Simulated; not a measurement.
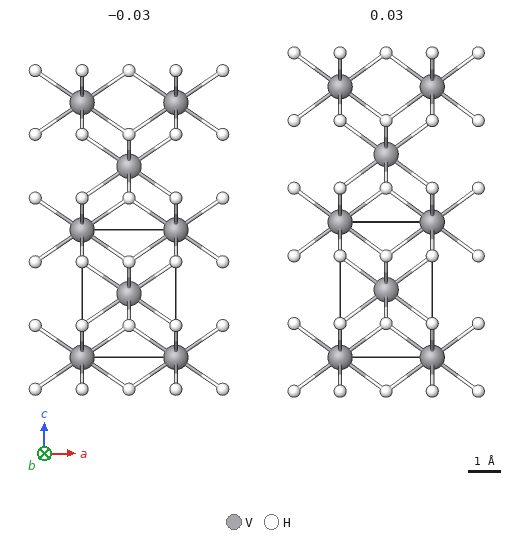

A crystal of VH$_{2}$ (set up in Fm-3m), under uniaxial strain along c (a, b relaxed, atoms fixed by symmetry), with energies (extrapolated to zero smearing) counted from the relaxed crystal, which is the row at zero; the cubic crystal is set up in a tetragonal cell with a = a(cubic)/√2 and c = a(cubic). The picture shows the first and the last member. A ball-and-stick model of the cell of the calculation, repeated 1 × 1 × 2 with one cell outlined, seen along the b axis.

Computed with an electronic-structure code: DFT PBE, scalar-relativistic, plane waves, PAW. (plane-wave cutoff 420 eV; k-point mesh 12 × 12 × 8; occupations gaussian; smearing width 0.1 eV; no spin polarisation; force threshold 0.008 eV/Å)

```tsv
strain	energy (meV/atom)	a (Å)	c (Å)
−0.03	4.00	3.004	4.084
−0.02	1.78	2.995	4.126
−0.01	0.44	2.986	4.168
0.0	0.00	2.977	4.210
0.01	?	?	?
0.02	1.81	2.960	4.294
0.03	3.99	2.952	4.336
```

Question: Estimate the missing row from the others, and compare with the calculation.

Answer: A parabola through three neighbouring rows (0.0, 0.02, 0.03) gives, with Lagrange weights, (0.3333)(0.00) + (1.0000)(1.81) + (−0.3333)(3.99) = 0.48 meV/atom. The calculation gives 0.47 meV/atom (a = 2.968 Å, c = 4.252 Å). The estimate is 0.01 meV/atom too high. From the first member to the last: V–V 2.946 → 3.010 Å, V–V 3.004 → 2.952 Å, H–V 1.816 → 1.831 Å.

The whole series:

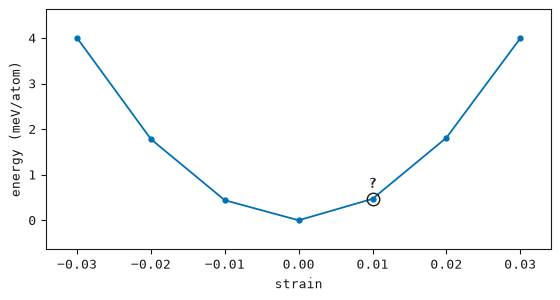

Wall time of the runs with 6 atoms in the input, where recorded: PBE single point, 5.2 s; PBE cell relaxation (6 runs), 31 to 35 s each. They ran on one thread (processor not recorded). Each time covers all that its run computed. The program was a development build.
